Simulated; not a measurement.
**Single-point calculation of Ru**

System: Ru (1 atom in the cell).
Method: DFT, LDA, plane waves, PAW, Ueff = 20 eV on Ru d.

The structure derives from an entry of the Crystallography Open Database. The run did not end well.

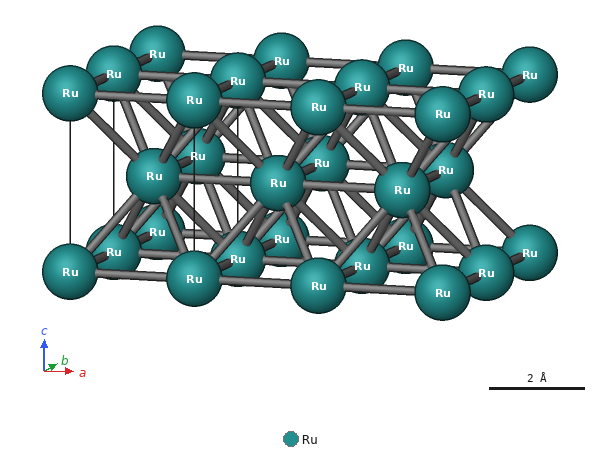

Figure 1. The structure (ball-and-stick view of the cell 2 times as large as that of the calculation, set on its symmetry axes, repeated 3 × 2 × 1, seen slightly off an axis).

**Input file**
```yaml
crystal:
  lattice:
    - [0.0, 1.97245, 1.915]
    - [1.97245, 0.0, 1.915]
    - [1.97245, 1.97245, 0.0]
  atoms:
    - { symbol: Ru, position: [0.0, 0.0, 0.0] }
basis:
  ecutwfc: 420
kpoints:
  mp_grid: { grid: [22, 22, 22] }
hamiltonian:
  xc: lda
  hubbard: { sites: [{ species: Ru, l: d, u_eff: 20.0 }] }
scf:
  occupations: { method: gaussian, width: 0.15 }
  max_iter: 75
output:
  forces: true
  eigenvalues: true
  stress: true
```

Machine: 1 thread of an x86-64 CPU, shared host.

Launch command:
```bash
dft run input.yaml --threads 1 --pin off --max-ram 1228MiB --backend cpu --events-out ev --progress --plain --runs-dir out
```

**Log**
```
Ru: projections on atomic orbitals take those of the free atom [Ar 3d10] 4s2 4p6 4d7 5s1, of charge +0.00 (hamiltonian.pseudopotentials.projection_atoms); the dataset's partial waves leave at most 8.1e-6 of an orbital's norm unspanned inside its sphere
Engine: dft, x86_64-unknown-linux-gnu
Pseudopotentials: kind: paw
Pseudopotential: Ru, paw, valence charge 16, recommended cutoff 420 eV (normal), Ru.paw
Functional definition: SPW92
  exchange = slater_x
  correlation = pw_c
Crystal: 1 atoms, lattice volume = 14.901 Å³
Basis set: ecut = 420 eV, 283 PW (Γ)
Bands: 12, of which v1, the nominal top of the filled ones, is band 8 counted from 1 (7 counted from 0)
Symmetry: 16 space group operations
Space group: I4/mmm (ITA 139), of the structure as read, at distance tolerance 2.5e-5 Å
k-points: 834 of 10648
Non-local potential: Ru, projectors of the file, l = 0: 3, l = 1: 2, l = 2: 2, l = 3: 1
PAW form: soft (Blöchl's): semilocal exchange-correlation on the pseudo side does not see the compensation charge
PAW frozen core: Ru, regenerated for the run's functional, and the local potential with it (the file was generated under x = pbe(κ = 0.804, μ = 0.2195149727645171), c = pbe(β = 0.06672455060314922))
PAW one-centre angular grid: Ru, 590 points (default); XC on 64 Gauss nodes
Initial density: superposition of atomic densities (chi_scale 0.1, normalization cell)
Initial wavefunctions: pseudopotential atomic-orbital guess
Functional: x = slater, c = lda
SCF iter   1: F=—  HF=-5738.447224 eV  |F-HF|=—  |Δ(HF+E_count)|=         —  Δρ=6.81e-2  dr2=6.84e-1  ethr=3.10e-3  ⟨swp⟩=5.0  Hψ=52583  notcnv=0
preconditioner: auto → none  [metal: Δε(μ)=0.002 eV  Ē_g=12.761 eV  σ=0.150 eV  W_gap=0.01  n_scr=0 (ndim 8)  ℏωp=27.2 eV  f_vac=0.000  D(μ)=1.13/eV (n_scr^D=14)]
SCF iter   2: F=—  HF=-5738.404322 eV  |F-HF|=—  |Δ(HF+E_count)|=   4.29e-2  Δρ=2.74e-2  dr2=5.38e-2  ethr=3.10e-3  ⟨swp⟩=2.7  Hψ=25185  notcnv=0  defer=92
SCF iter   3: F=—  HF=-5738.558564 eV  |F-HF|=—  |Δ(HF+E_count)|=   1.54e-1  Δρ=2.83e-2  dr2=2.11e-2  ethr=3.36e-4  ⟨swp⟩=2.3  Hψ=18523  notcnv=0  defer=92
SCF iter   4: F=—  HF=-5739.042499 eV  |F-HF|=—  |Δ(HF+E_count)|=   4.84e-1  Δρ=5.12e-2  dr2=7.69e-2  ethr=1.32e-4  ⟨swp⟩=1.0  Hψ=16282  notcnv=0  defer=66  recentre
SCF iter   5: F=—  HF=-5738.507155 eV  |F-HF|=—  |Δ(HF+E_count)|=   5.35e-1  Δρ=1.84e-2  dr2=1.73e-2  ethr=1.32e-4  ⟨swp⟩=1.3  Hψ=16192  notcnv=0  defer=51
SCF iter   6: F=—  HF=-5738.546299 eV  |F-HF|=—  |Δ(HF+E_count)|=   3.91e-2  Δρ=2.32e-2  dr2=2.78e-2  ethr=1.08e-4  ⟨swp⟩=2.1  Hψ=22339  notcnv=0  defer=46
SCF iter   7: F=—  HF=-5738.483004 eV  |F-HF|=—  |Δ(HF+E_count)|=   6.33e-2  Δρ=1.28e-2  dr2=6.67e-3  ethr=1.08e-4  ⟨swp⟩=2.0  Hψ=16157  notcnv=0  defer=46
SCF iter   8: F=—  HF=-5738.468100 eV  |F-HF|=—  |Δ(HF+E_count)|=   1.49e-2  Δρ=6.64e-3  dr2=1.47e-3  ethr=4.17e-5  ⟨swp⟩=1.2  Hψ=17054  notcnv=0  defer=38
SCF iter   9: F=—  HF=-5738.473829 eV  |F-HF|=—  |Δ(HF+E_count)|=   5.73e-3  Δρ=8.82e-3  dr2=2.61e-3  ethr=9.20e-6  ⟨swp⟩=1.0  Hψ=10476  notcnv=0  defer=37
SCF iter  10: F=—  HF=-5738.492539 eV  |F-HF|=—  |Δ(HF+E_count)|=   1.87e-2  Δρ=1.34e-2  dr2=6.20e-3  ethr=9.20e-6  ⟨swp⟩=1.1  Hψ=10144  notcnv=0  defer=37
SCF iter  11: F=—  HF=-5738.487494 eV  |F-HF|=—  |Δ(HF+E_count)|=   5.04e-3  Δρ=1.25e-2  dr2=5.42e-3  ethr=9.20e-6  ⟨swp⟩=1.0  Hψ=12986  notcnv=0  defer=37
SCF iter  12: F=—  HF=-5738.465338 eV  |F-HF|=—  |Δ(HF+E_count)|=   2.22e-2  Δρ=5.41e-3  dr2=9.51e-4  ethr=9.20e-6  ⟨swp⟩=2.5  Hψ=15632  notcnv=0  defer=37
SCF iter  13: F=—  HF=-5738.462338 eV  |F-HF|=—  |Δ(HF+E_count)|=   3.00e-3  Δρ=3.48e-3  dr2=4.81e-4  ethr=5.95e-6  ⟨swp⟩=1.1  Hψ=16426  notcnv=0  defer=36
SCF iter  14: F=—  HF=-5738.461041 eV  |F-HF|=—  |Δ(HF+E_count)|=   1.30e-3  Δρ=9.90e-4  dr2=3.18e-5  ethr=3.00e-6  ⟨swp⟩=1.0  Hψ=10525  notcnv=0  defer=35
SCF iter  15: F=—  HF=-5738.460940 eV  |F-HF|=—  |Δ(HF+E_count)|=   1.02e-4  Δρ=2.40e-4  dr2=1.87e-6  ethr=1.99e-7  ⟨swp⟩=1.0  Hψ=9967  notcnv=0  defer=35
SCF iter  16: F=—  HF=-5738.460935 eV  |F-HF|=—  |Δ(HF+E_count)|=   4.42e-6  Δρ=6.88e-5  dr2=2.40e-7  ethr=1.17e-8  ⟨swp⟩=2.8  Hψ=16743  notcnv=0  defer=35
SCF iter  17: F=-5738.460935 eV  HF=-5738.460935 eV  |F-HF|=3.56e-8  |Δ(HF+E_count)|=   5.23e-7  Δρ=1.06e-5  dr2=5.08e-9  ethr=6.25e-10  ⟨swp⟩=4.4  Hψ=36474  notcnv=0
SCF 1 converged in 17 iterations: F = -5738.460935 eV  dr2 = 5.08e-9
  greatest PAW one-centre occupation: 1.000 electrons in one spin orbital (limit 2), on the Ru atom at site 0 (counted from 0), in its partial waves of l = 0
Following the negative reading down, search 1: the free energy F (with its fill's electron-count term) along its direction. At the converged state itself: F - F(close) = +0.000e0 eV
  point 1 (+, 4.0e-4 eV away): F - F(close) = -2.519e-3 eV
  point 2 (+, 1.6e-3 eV away): F - F(close) = -9.474e-3 eV
  point 3 (+, 6.4e-3 eV away): F - F(close) = -3.354e-2 eV
  point 4 (+, 2.6e-2 eV away): F - F(close) = -1.067e-1 eV
  point 5 (+, 1.0e-1 eV away): F - F(close) = -2.787e-1 eV
  point 6 (+, 4.1e-1 eV away): F - F(close) = -5.426e-1 eV
  point 7 (+, 1.6e0 eV away): F - F(close) = -6.501e-1 eV
  point 8 (+, 6.6e0 eV away): F - F(close) = -5.393e-1 eV
  point 9 (-, 1.0e-1 eV away): F - F(close) = -7.767e-1 eV
  point 10 (-, 4.1e-1 eV away): F - F(close) = -2.405e0 eV
  point 11 (-, 1.6e0 eV away): F - F(close) = -5.888e0 eV
  point 12 (-, 6.6e0 eV away): F - F(close) = -7.733e0 eV
  point 13 (-, 2.6e1 eV away): F - F(close) = -7.123e0 eV
Initial density: handed on by an earlier stage of this run
Initial wavefunctions: those handed on with the density
SCF iter   1: F=—  HF=-5746.981241 eV  |F-HF|=—  |Δ(HF+E_count)|=         —  Δρ=9.08e-2  dr2=1.01e0  ethr=3.10e-3  ⟨swp⟩=5.0  Hψ=53104  notcnv=0
preconditioner: auto → none  [metal: Δε(μ)=0.006 eV  Ē_g=31.507 eV  σ=0.150 eV  W_gap=0.02  n_scr=0 (ndim 8)  ℏωp=36.0 eV  f_vac=0.000  D(μ)=0.62/eV (n_scr^D=0)]
SCF iter   2: F=—  HF=-5746.621510 eV  |F-HF|=—  |Δ(HF+E_count)|=   3.60e-1  Δρ=1.23e-2  dr2=1.54e-2  ethr=3.10e-3  ⟨swp⟩=2.0  Hψ=25903  notcnv=0
SCF iter   3: F=—  HF=-5746.628579 eV  |F-HF|=—  |Δ(HF+E_count)|=   7.07e-3  Δρ=6.38e-3  dr2=1.12e-3  ethr=9.62e-5  ⟨swp⟩=2.2  Hψ=18288  notcnv=0
SCF iter   4: F=—  HF=-5746.641999 eV  |F-HF|=—  |Δ(HF+E_count)|=   1.34e-2  Δρ=5.57e-3  dr2=3.54e-3  ethr=6.97e-6  ⟨swp⟩=2.4  Hψ=20745  notcnv=0
SCF iter   5: F=—  HF=-5746.645986 eV  |F-HF|=—  |Δ(HF+E_count)|=   3.99e-3  Δρ=1.61e-3  dr2=3.55e-4  ethr=6.97e-6  ⟨swp⟩=2.1  Hψ=20012  notcnv=0
SCF iter   6: F=—  HF=-5746.646154 eV  |F-HF|=—  |Δ(HF+E_count)|=   1.68e-4  Δρ=2.87e-4  dr2=9.38e-6  ethr=2.22e-6  ⟨swp⟩=2.5  Hψ=15384  notcnv=0
SCF iter   7: F=—  HF=-5746.646164 eV  |F-HF|=—  |Δ(HF+E_count)|=   9.62e-6  Δρ=9.09e-5  dr2=4.21e-7  ethr=5.86e-8  ⟨swp⟩=2.3  Hψ=15264  notcnv=0
```

**Outcome**

```tsv
quantity	value
outcome	stopped at the time limit
space group (tolerance 0.01 Å)	I4/mmm (139)
wall time	26 s
peak memory	0.59 GiB
```

**Diagnosis**

The input was spoiled on purpose: an enormous or negative U (`hamiltonian.hubbard`). Such a U drives the occupations to unphysical values. The run was cut off by its time limit, so the output is incomplete.
